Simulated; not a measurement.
ZnS: geometry relaxation (part 2 of 2)

ZnS (slab, 10 atoms in the cell); DFT PBEsol, scalar-relativistic, plane waves, PAW, no spin polarisation; cutoff 420 eV, 7×7×1 k-mesh, Gaussian smearing of 0.05 eV. The structure derives from an entry of the Crystallography Open Database. It belongs to a series of runs on one base structure; here: (1 0 0) slab, atoms relaxed.

```
WARN: The output density's exchange-correlation potential varies sharply where the density is thin. Do not read a vacuum level from v_tot or v_xc, or from such a field of the output density. On a cell that repeats whose density bears no net charge and no dipole along the vacuum's axis use v_es (v_loc + v_h of the components); under efield.dipole_correction with no amplitude use v_es + v_field, which holds any external_charges[].barrier, or the levels of the report's work_function block, which leave it out; under a non-zero efield.amplitude the vacuum is tilted and has no level; on a cell that repeats and bears such a dipole with no correction it is tilted too, and efield.dipole_correction with no amplitude gives each side of its ramp a level where efield: is served; in a cell that repeats whose density bears a net charge (total_charge, or a fill off its count) it is curved and has none; of a slab under crystal.periodic whose density bears no net charge use v_es, which has a level on each side, short of where the two are joined; of another it falls or rises all the way out and has none; of a slab beside external_charges read slab_vacuum_level instead, which it has where they leave it neutral. The grid or the basis barely resolves most such structure, and the values can differ between equally converged runs; as a rule a tighter scf.convergence.dr2_threshold does not remove it. Where the density itself ripples (under the LDA too) a higher basis.ecutwfc lessens it. The files hold the spikes' plane waves up to the density's cutoff. Files: v_tot_of_output_density and the like, and their columns of v_z.tsv (output.write_potential); v_xc_of_output_density and the like, and their columns of v_comp_z.tsv (output.write_potential_components). Measured: with its Gaussian average of σ = 0.25 Å subtracted twice, the exchange-correlation potential is over 0.1 eV at 4 of the grid points where the equally averaged density (valence and model cores) is under 1e-3 e/Å³, and 0.131 eV at the most among them, at an averaged density of 7.6e-4 e/Å³. The input density's (outcome.potential() and, of a run that writes arrays, v_tot and v_xc) is over 0.1 eV, so measured, at 4 points of its own thin density, 0.131 eV at the most. See output.write_potential in the manual, Limitations
SCF converged after 7 iterations
Free energy (F): -20833.219015 eV
Harris-Foulkes:  -20833.219015 eV  (|F-HF|=1.86e-8)
Internal energy: -20833.215159 eV  (E = F + TS)
E sigma→0 (E₀):  -20833.217087 eV
Entropy (-TS):   -0.003857 eV (-0.386 meV/atom)
Fermi energy:    0.373154 eV
Dipole field:    D = 0.102469 V/Å  (p = 0.219770 e·Å, saw-weighted, corrected)
Work function:   Φ+ = 4.4099 eV   Φ− = 7.1819 eV
Levels:          The Fermi level and band energies are counted from a zero that moves with the ramp; work functions are not
--- Per-component energies (eV) ---
  E_band       = -517.080408
  E_kinetic    = 1186.953728
  E_local      = -68701.185792  (includes V_loc(G=0)·N_el)
  E_nonlocal   = 3218.790700
  E_hartree    = 33239.102608
  E_xc         = -1155.946279
  E_vxc        = -695.217804  (∫ρ·V_xc dr)
  E_paw        = -11873.765302  (= ΣΔE_a)
  E_vpaw       = -2002.703715  (= ΣTr[D̂ρ^β])
  E_aug_tail   = -0.001819  (compensation charges beyond the density's cutoff)
  E_efield     = 0.011260  (sawtooth field / dipole correction)
  E_vefield    = -1.941751  (∫n·V_field dr)
  E_ewald      = 23248.529217
  E_core_change = 4.296521  (= ΣΔE_core)
  E_smearing   = -0.003857  (= −TS)
  E_closure    = -0.000000  (closes the sum)
  Σ components = -20833.219015   (vs F -20833.219015, Δ=0.00e0)
--- Forces (eV/Å), atoms counted from 1 ---
  atom   1  S      0.00000000     0.00000000     0.00035602
  atom   2  Zn     0.00000000     0.00000000     0.00107280
  atom   3  S      0.00000000     0.00000000    -0.00127045
  atom   4  Zn     0.00000000     0.00000000    -0.00076352
  atom   5  S      0.00000000     0.00000000     0.00086863
  atom   6  Zn     0.00000000     0.00000000    -0.00062860
  atom   7  S      0.00000000     0.00000000     0.00015288
  atom   8  Zn     0.00000000     0.00000000     0.00156375
  atom   9  S      0.00000000     0.00000000     0.00027339
  atom  10  Zn     0.00000000     0.00000000    -0.00159648
  max |Σ_I F_I| component: 2.84e-5 eV/Å
--- Band table (eV; the first three rows and the last of 16) ---
  k-point 0: bands = ["-13.9608", "-13.3547", "-12.8128", "-12.1877", "-11.0066", "-7.4719", "-7.3895", "-7.2334", "-7.2269", "-7.1817", "-7.0106", "-6.9337", "-6.9289", "-6.9072", "-6.7982", "-6.7201", "-6.7044", "-6.6572", "-6.4683", "-6.2794", "-6.1729", "-6.1645", "-6.1257", "-5.9518", "-5.7460", "-5.5365", "-5.5131", "-5.3911", "-5.2910", "-5.1294", "-5.0098", "-3.9024", "-2.8175", "-2.8096", "-2.7187", "-2.0623", "-1.9387", "-1.5854", "-1.4037", "-1.2507", "-0.6902", "-0.4854", "-0.2079", "0.3134", "0.3277", "0.7604", "2.4054", "2.7555", "3.2632", "3.4934", "4.0196", "4.1386", "4.6752", "4.8637", "5.0098"]
  k-point 1: bands = ["-13.8750", "-13.2884", "-12.7575", "-12.1449", "-10.9822", "-7.4381", "-7.3830", "-7.2444", "-7.1911", "-7.1865", "-6.9944", "-6.9447", "-6.9390", "-6.8797", "-6.8092", "-6.7111", "-6.7009", "-6.6267", "-6.4358", "-6.2938", "-6.1693", "-6.1648", "-6.0896", "-5.9227", "-5.7598", "-5.5337", "-5.5038", "-5.3598", "-5.2813", "-5.1421", "-4.9685", "-4.1385", "-3.3980", "-2.9068", "-2.7004", "-2.4642", "-1.9779", "-1.9614", "-1.4417", "-1.3560", "-0.9619", "-0.6771", "0.1250", "0.2879", "0.3028", "0.4228", "2.8027", "2.9222", "3.5439", "3.9775", "4.3649", "4.6367", "4.8555", "5.0233", "5.1320"]
  k-point 2: bands = ["-13.6604", "-13.1362", "-12.6288", "-12.0476", "-10.9306", "-7.3777", "-7.3681", "-7.2356", "-7.1978", "-7.1295", "-6.9768", "-6.9508", "-6.9315", "-6.8316", "-6.8289", "-6.6945", "-6.6857", "-6.5288", "-6.3583", "-6.3234", "-6.1628", "-6.1456", "-6.0032", "-5.8613", "-5.7889", "-5.5280", "-5.4808", "-5.3506", "-5.2560", "-5.1694", "-5.0653", "-4.7414", "-4.1390", "-3.7464", "-2.8798", "-2.7816", "-2.3996", "-1.7870", "-1.7225", "-1.3417", "-1.2555", "-0.6540", "-0.1193", "0.2262", "0.2277", "0.3976", "2.5980", "3.3723", "3.6644", "3.9774", "4.2720", "4.9719", "5.3866", "5.6642", "5.9831"]
  k-point 15: bands = ["-13.1063", "-12.6683", "-12.1673", "-11.6202", "-10.5189", "-7.3391", "-7.2541", "-7.1159", "-7.0808", "-7.0196", "-6.9955", "-6.9097", "-6.8859", "-6.8230", "-6.6393", "-6.5889", "-6.5538", "-6.4300", "-6.3148", "-6.2192", "-6.0762", "-6.0208", "-5.8961", "-5.7688", "-5.6937", "-5.4743", "-5.4174", "-5.3786", "-5.2491", "-5.1110", "-5.0393", "-4.9835", "-4.9591", "-4.4769", "-3.8756", "-3.7300", "-3.4984", "-3.1365", "-2.9204", "-2.6362", "-2.3846", "-2.0345", "-1.6594", "-0.5651", "-0.4257", "1.0277", "1.6312", "3.2595", "3.6573", "4.0461", "4.2918", "4.8985", "5.1332", "5.6934", "5.8332"]
--- Relaxed structure (5 steps of the walk, 5 accepted, 0 SCFs on fresh bases) ---
  F+E_penalty+E_count = -20833.21901547 eV   max|allowed force component| = 1.599e-3 eV/Å
  atoms:
    - { symbol: S, position: [0.0, 0.5, 0.27827484705441735] }
    - { symbol: Zn, position: [0.5, 0.5, 0.3243061161117797] }
    - { symbol: S, position: [0.5, 0.0, 0.3771919383986978] }
    - { symbol: Zn, position: [0.0, 0.0, 0.42413203735685057] }
    - { symbol: S, position: [0.0, 0.5, 0.4760079704101841] }
    - { symbol: Zn, position: [0.5, 0.5, 0.5232956065699701] }
    - { symbol: S, position: [0.5, 0.0, 0.5751380946222475] }
    - { symbol: Zn, position: [0.0, 0.0, 0.6226445149270262] }
    - { symbol: S, position: [0.0, 0.5, 0.6752856104137822] }
    - { symbol: Zn, position: [0.5, 0.5, 0.7237232641350438] }
```

### Trajectory as extended XYZ (Å, eV, eV/Å), 5 frames, from step=1 to step=5
```
10
Lattice="3.7876 0.0000 0.0000 0.0000 3.7876 0.0000 0.0000 0.0000 27.0522" Properties=species:S:1:pos:R:3:forces:R:3 step=1 energy=-20833.15433
S     0.0000    1.8938    7.5000    0.0000   0.0000   0.3288
Zn    1.8938    1.8938    8.8391    0.0000   0.0000  -0.5940
S     1.8938    0.0000   10.1783    0.0000   0.0000   0.4627
Zn    0.0000    0.0000   11.5174    0.0000   0.0000  -0.3627
S     0.0000    1.8938   12.8565    0.0000   0.0000   0.3342
Zn    1.8938    1.8938   14.1956    0.0000   0.0000  -0.3373
S     1.8938    0.0000   15.5348    0.0000   0.0000   0.2894
Zn    0.0000    0.0000   16.8739    0.0000   0.0000  -0.4071
S     0.0000    1.8938   18.2130    0.0000   0.0000   0.2525
Zn    1.8938    1.8938   19.5522    0.0000   0.0000   0.0336
10
Lattice="3.7876 0.0000 0.0000 0.0000 3.7876 0.0000 0.0000 0.0000 27.0522" Properties=species:S:1:pos:R:3:forces:R:3 step=2 energy=-20833.18806
S     0.0000    1.8938    7.5123    0.0000   0.0000   0.2046
Zn    1.8938    1.8938    8.8179    0.0000   0.0000  -0.3887
S     1.8938    0.0000   10.1841    0.0000   0.0000   0.3229
Zn    0.0000    0.0000   11.5030    0.0000   0.0000  -0.2616
S     0.0000    1.8938   12.8589    0.0000   0.0000   0.2396
Zn    1.8938    1.8938   14.1805    0.0000   0.0000  -0.2376
S     1.8938    0.0000   15.5366    0.0000   0.0000   0.2256
Zn    0.0000    0.0000   16.8630    0.0000   0.0000  -0.2699
S     0.0000    1.8938   18.2311    0.0000   0.0000   0.1952
Zn    1.8938    1.8938   19.5734    0.0000   0.0000  -0.0305
10
Lattice="3.7876 0.0000 0.0000 0.0000 3.7876 0.0000 0.0000 0.0000 27.0522" Properties=species:S:1:pos:R:3:forces:R:3 step=3 energy=-20833.21862
S     0.0000    1.8938    7.5307    0.0000   0.0000  -0.0075
Zn    1.8938    1.8938    8.7736    0.0000   0.0000   0.0212
S     1.8938    0.0000   10.2077    0.0000   0.0000  -0.0183
Zn    0.0000    0.0000   11.4761    0.0000   0.0000   0.0085
S     0.0000    1.8938   12.8807    0.0000   0.0000   0.0037
Zn    1.8938    1.8938   14.1608    0.0000   0.0000  -0.0097
S     1.8938    0.0000   15.5634    0.0000   0.0000  -0.0346
Zn    0.0000    0.0000   16.8438    0.0000   0.0000  -0.0145
S     0.0000    1.8938   18.2581    0.0000   0.0000   0.0345
Zn    1.8938    1.8938   19.5660    0.0000   0.0000   0.0168
10
Lattice="3.7876 0.0000 0.0000 0.0000 3.7876 0.0000 0.0000 0.0000 27.0522" Properties=species:S:1:pos:R:3:forces:R:3 step=4 energy=-20833.21885
S     0.0000    1.8938    7.5277    0.0000   0.0000   0.0007
Zn    1.8938    1.8938    8.7733    0.0000   0.0000  -0.0061
S     1.8938    0.0000   10.2024    0.0000   0.0000   0.0023
Zn    0.0000    0.0000   11.4718    0.0000   0.0000   0.0003
S     0.0000    1.8938   12.8750    0.0000   0.0000  -0.0072
Zn    1.8938    1.8938   14.1525    0.0000   0.0000   0.0103
S     1.8938    0.0000   15.5551    0.0000   0.0000   0.0289
Zn    0.0000    0.0000   16.8443    0.0000   0.0000   0.0024
S     0.0000    1.8938   18.2741    0.0000   0.0000  -0.0249
Zn    1.8938    1.8938   19.5847    0.0000   0.0000  -0.0067
10
Lattice="3.7876 0.0000 0.0000 0.0000 3.7876 0.0000 0.0000 0.0000 27.0522" Properties=species:S:1:pos:R:3:forces:R:3 step=5 energy=-20833.21901
S     0.0000    1.8938    7.5279    0.0000   0.0000   0.0004
Zn    1.8938    1.8938    8.7732    0.0000   0.0000   0.0011
S     1.8938    0.0000   10.2039    0.0000   0.0000  -0.0013
Zn    0.0000    0.0000   11.4737    0.0000   0.0000  -0.0008
S     0.0000    1.8938   12.8770    0.0000   0.0000   0.0009
Zn    1.8938    1.8938   14.1563    0.0000   0.0000  -0.0006
S     1.8938    0.0000   15.5587    0.0000   0.0000   0.0002
Zn    0.0000    0.0000   16.8439    0.0000   0.0000   0.0016
S     0.0000    1.8938   18.2679    0.0000   0.0000   0.0003
Zn    1.8938    1.8938   19.5783    0.0000   0.0000  -0.0016
```

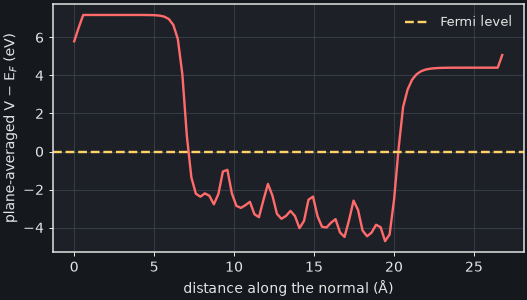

Figure 1. Plane average of the electrostatic potential energy of an electron across the cell, from the Fermi level. The vacuum level lies 4.41 eV above the Fermi level on the upper side and 7.18 eV on the lower.

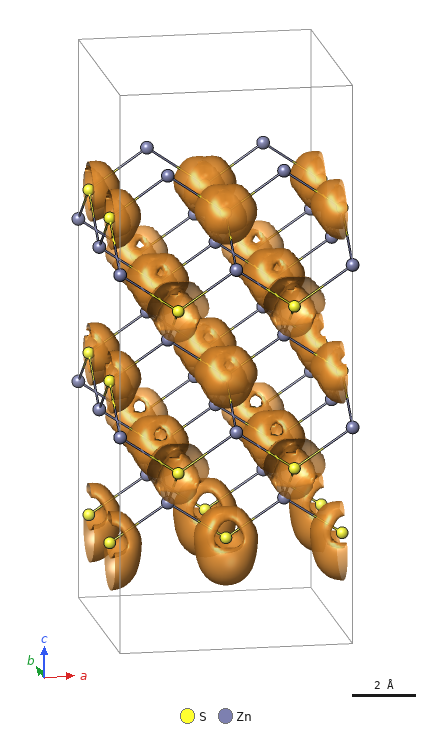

Figure 2. Isosurface of the electron localisation function at 0.8 (orange), seen slightly off an axis. Core shells and regions of very low density are left out. Sticks mark near contacts. Counts are for one cell; the picture repeats the cell along the surface. Along the contacts the grid gives the following. Zn–S (2.27 Å): the ELF is about 0.60 at the midpoint. Zn–S (2.36 Å): the ELF is about 0.55 at the midpoint. In a PAW calculation such maps are meaningful between the atoms, not at the nuclei.

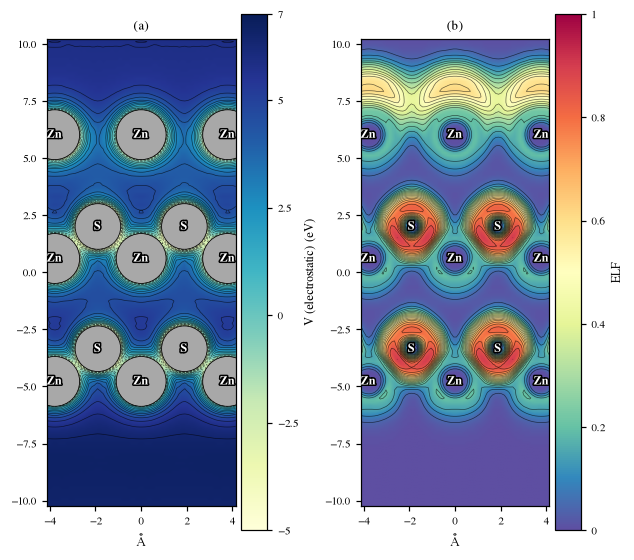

Figure 3. (a) electrostatic potential (local pseudopotential plus Hartree) felt by an electron; (b) electron localisation function on the (100) plane of the calculation cell, a cut from vacuum to vacuum. Grey discs, where drawn, cover atomic cores. Atoms in the plane: Zn and S. Zn–S (2.36 Å): the ELF is about 0.55 at the midpoint.

The run was set up as follows.

### Input file
```yaml
crystal:
  lattice:
    - [3.7876303076, 0.0, 0.0]
    - [0.0, 3.7876303076, 0.0]
    - [0.0, 0.0, 27.0521658379]
  atoms:
    - { symbol: S, position: [0.0, 0.5, 0.2772421271] }
    - { symbol: Zn, position: [0.5, 0.5, 0.3267438766] }
    - { symbol: S, position: [0.5, 0.0, 0.3762456262] }
    - { symbol: Zn, position: [0.0, 0.0, 0.4257473757] }
    - { symbol: S, position: [0.0, 0.5, 0.4752491252] }
    - { symbol: Zn, position: [0.5, 0.5, 0.5247508748] }
    - { symbol: S, position: [0.5, 0.0, 0.5742526243] }
    - { symbol: Zn, position: [0.0, 0.0, 0.6237543738] }
    - { symbol: S, position: [0.0, 0.5, 0.6732561234] }
    - { symbol: Zn, position: [0.5, 0.5, 0.7227578729] }
basis:
  ecutwfc: 420
kpoints:
  mp_grid: { grid: [7, 7, 1] }
hamiltonian:
  xc: pbesol
scf:
  occupations: { method: gaussian, width: 0.05 }
output:
  forces: true
  eigenvalues: true
  write_density: true
  write_potential: true
  elf: true
  volumetric_format: npy
relax:
  adjacent_minimum: "off"
  f_tol: 0.02
  max_steps: 60
efield:
  axis: 3
  dipole_correction: true
  ramp_width: 0.04
```

Launched with:
```bash
dft run input.yaml --threads 1 --pin off --max-ram 2560MiB --backend cpu --events-out ev --progress --plain --runs-dir out
```

### Results in brief

| quantity | value |
| --- | --- |
| outcome | converged |
| electrons treated | 90 |
| free energy | −20833.2190 eV |
| vacuum level above the Fermi level, top face | 4.41 eV |
| vacuum level above the Fermi level, bottom face | 7.18 eV |
| Fermi energy | 0.373 eV |
| gap on the k-point mesh | 0.07 eV |
| final volume | 388.09 Å³ |
| work function (upper face) | 4.41 eV |
| largest force (length of the vector) at the end | 0.002 eV/Å |
| hardware | 1 thread of Intel Xeon @ 2.50GHz (Skylake/Cascade Lake), 64 GiB of memory available, shared host |
| wall time | 3.3 min |
| peak memory | 0.71 GiB |

### Notes

Warnings of the run: the exchange-correlation potential is rough where the density is thin.
